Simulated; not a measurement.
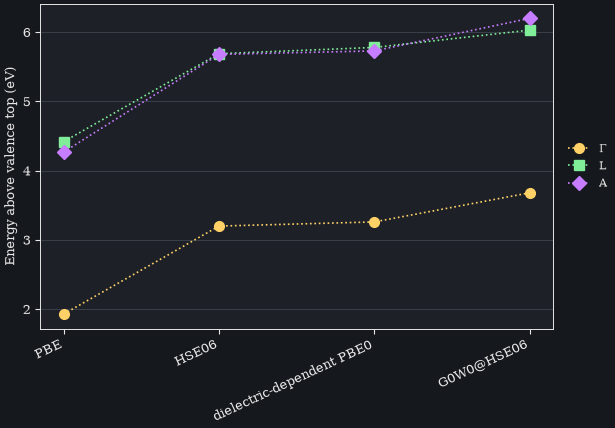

Lowest conduction level at each named k point, counted from the valence-band top at Γ, by several methods on one cell of wurtzite GaN, space group P6_3mc, 4 atoms in the cell, relaxed with r2SCAN; a = 3.183 Å, c = 5.184 Å (hexagonal axes). All runs are without spin-orbit coupling and carry no moments. The cell is at 6 GPa in PBE.

| method | program | Γ (eV) | L (eV) | A (eV) |
| --- | --- | --- | --- | --- |
| PBE | unnamed code | 1.93 | 4.42 | 4.27 |
| HSE06 | unnamed code | 3.20 | 5.69 | 5.68 |
| dielectric-dependent PBE0 | unnamed code | 3.26 | 5.78 | 5.73 |
| G0W0@HSE06 | unnamed code | 3.68 | 6.03 | 6.20 |

**One method is left out: G0W0@PBE. Predict its row. It was run as: PBE, built-in PAW set, 6×6×4 k mesh, 420 eV cutoff, fixed occupations, G0W0 with empty bands 171, screening cutoff 140 eV and frequency treatment contour deformation.**

It starts from PBE, whose row gives 1.93 eV at Γ. G0W0@PBE gives 3.08 eV at Γ, 5.44 eV at L and 5.56 eV at A, which is +1.15 eV from PBE at Γ.

**Does G0W0@PBE shift these levels rigidly from PBE?**

The shifts are +1.15 eV at Γ, +1.02 eV at L and +1.29 eV at A, and at points that aren't plotted +1.01 eV (M), +0.82 eV (K) and +1.24 eV (H): over the named points that both runs hold, a spread of 0.47 eV on a mean of 1.09 eV, so one shift doesn't describe them. Over all 15 corrected points, named or not, the shifts from that run's own start go from +0.81 to +1.34 eV.

**How do the methods rank at Γ?**

From low to high: PBE 1.93, G0W0@PBE 3.08, HSE06 3.20, dielectric-dependent PBE0 3.26, G0W0@HSE06 3.68 eV. Too close to rank are HSE06 against dielectric-dependent PBE0.

Settings. PBE: built-in PAW set, 12×12×6 k mesh, 420 eV cutoff, Fermi-Dirac smearing of 0.02 eV. HSE06: built-in PAW set, 6×6×4 k mesh, 420 eV cutoff, fixed occupations. dielectric-dependent PBE0: built-in PAW set, 6×6×4 k mesh, 420 eV cutoff, fixed occupations. G0W0@HSE06: HSE06, built-in PAW set, 6×6×4 k mesh, 420 eV cutoff, fixed occupations, G0W0 with empty bands 171, screening cutoff 140 eV and frequency treatment contour deformation.

These are five of the 12 methods that were run on this cell. HSE06, dielectric-dependent PBE0 and G0W0@HSE06: the PAW data sets were made with another functional. G0W0@PBE and G0W0@HSE06: the filled d shell of Ga makes GW gaps converge slowly, so they lie under their value at the basis limit. G0W0@PBE and G0W0@HSE06: the k mesh is thin for GW. HSE06 and dielectric-dependent PBE0: the k mesh is thin for exact exchange. LDA, GGA and most meta-GGA functionals understate gaps. The GW values are at finite bands, cutoffs and mesh, short of the basis limit.

Cost: 5 timed runs behind this (inputs of 4 atoms) took 2.6 s to 4.8 min of wall time each (median 57 s), on 2 to 4 threads of Arm Neoverse N1 (where recorded). Among them: PBE band structure, 2.6 s on 2 threads; HSE06 single point, 35 s on 2 threads. Launch command of the longest: `dft run input.yaml --threads 4 --pin off --max-ram 5529MiB --backend cpu --events-out ev --progress --plain --runs-dir out`. This isn't a like-for-like benchmark. Some hosts were shared, so the times are rough. The program was a development build.
